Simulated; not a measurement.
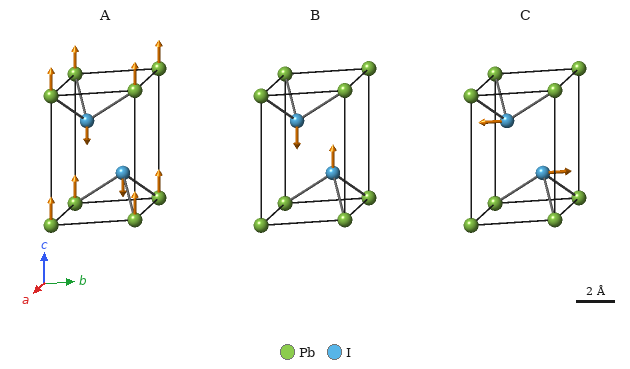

Modes of crystalline PbI2, space group P-3m1 (No. 164), at the zone centre (one member of each degenerate set). The orange arrows are the displacements of the atoms (eigenvector over the root of the mass), of arbitrary overall length and sign. The picture is a ball-and-stick view of the cell of the calculation, seen slightly off an axis.

Computed with DFT PBEsol, scalar-relativistic, plane waves, PAW.

Frequencies are those without the non-analytic (LO–TO) term.

Give the symmetry species and the selection rules of each.

A is A₂u, infrared-active by symmetry (113 cm⁻¹). B is A₁g, Raman-active by symmetry (90 cm⁻¹). C is E_g, Raman-active by symmetry (76 cm⁻¹). The crystal has a centre of inversion, so no mode is both.

The PBEsol phonon run behind this needed 47 s of wall time on 2 threads of Arm Neoverse V2, with a peak memory of 0.65 GiB. The host was shared, and the program was a development build.
